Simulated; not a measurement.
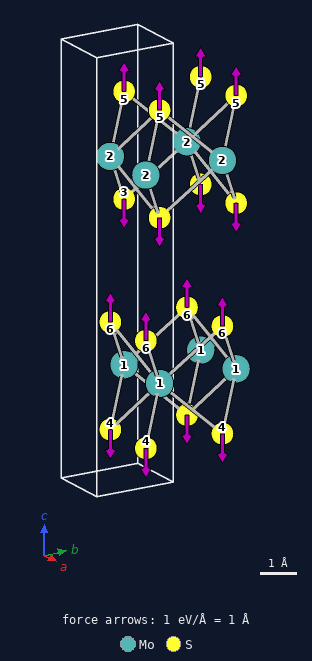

A changed version of a crystal of MoS$_{2}$ (set up in P6_3/mmc), with the computed forces as purple arrows. Besides, all lengths are scaled by +0.7 % (volume +2.0 %). Style: ball-and-stick. Shown: the cell of the calculation, repeated 2 × 2 × 1 with one cell outlined, slightly off an axis.

Computed with an electronic-structure code, DFT, PBE, all-electron PAW with datasets made for the crystal, scalar-relativistic. Settings: plane-wave cutoff 300 eV; k-point mesh 10 × 10 × 3; occupations fermi dirac; smearing width 0.03 eV; no spin polarisation.

**Where do the forces point?**

The atoms keep their fractional coordinates. No relaxation follows. Near-neighbour distances before and after: Mo–S 2.366 → 2.382 Å. The space group stays P6_3/mmc (No. 194). The energy falls by 16.0 meV per atom. Pressure: 8.9 GPa before, 5.6 GPa after. The principal stresses (compression positive) are 9.7 GPa along c and 3.5 GPa across it. The largest forces, 0.85 eV/Å, act on S3, S4, S5 and S6; on S5 it points along +c.

Of two timed runs behind this (inputs of 6 atoms), the shorter needed 7.7 s of wall time and the longer 14 s, on 2 threads of Intel Xeon 6975P-C (Granite Rapids). The hosts were shared, and the program was a development build.
